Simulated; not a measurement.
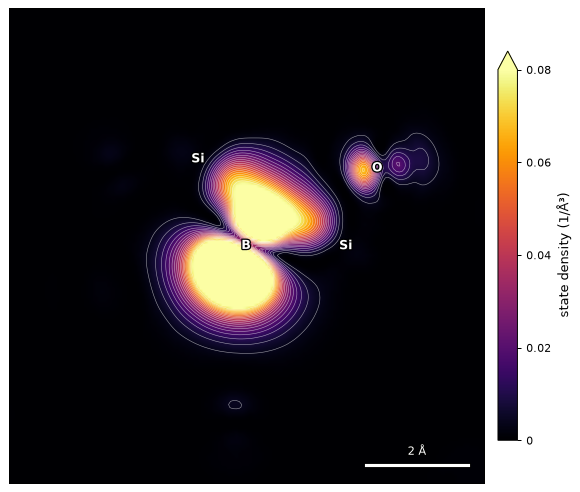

B on an oxygen site in SiO2 (48-site supercell, relaxed). Density of the Kohn–Sham states between −0.57 and −0.49 eV from the Fermi level (set midway between the highest filled and lowest empty level), scaled to one electron: a map on a plane through the defect site (centre) and two of its neighbours; periodic copies of the defect may show near the edges.

Host space group P4_32_12; k mesh 2×2×2, Gaussian smearing of 0.05 eV; spin-polarised. The B atom has relaxed 0.5 Å away from where it was put; distances are from its end position. The defect started at one place with small seeded moments; other sites and spin states weren't tried.

Theory: DFT PBE, scalar-relativistic, plane waves, PAW.

In a PAW calculation such maps are meaningful between the atoms, not at the nuclei.

**Is this a localised defect state, and where does it sit?**

The state is localised: over 95 % of it stands above the even share that like atoms far from the site hold, and about 75 % lies on the three atoms within 2.3 Å of the site, out of 48. The largest shares are on the B atom at the site (75 %).
- Shares are sums over atomic cells sized by the Bader volumes.
- Projected on a minimal set of atomic orbitals, a measure other than the cells, its character is B 2p (70 %), O 2p (10 %) and B 2s (10 %).
- The window holds 1 spin-orbital, filled, all of one spin.
- The perfect supercell's gap on this k mesh is 5.7 eV (semilocal functionals narrow gaps, and a coarse mesh can miss the band edges).

Run times: 47 s (state densities), 8.6 s (perfect supercell) and 3.7 min (neutral defect), on 4 threads of Arm Neoverse V1, on a shared host.
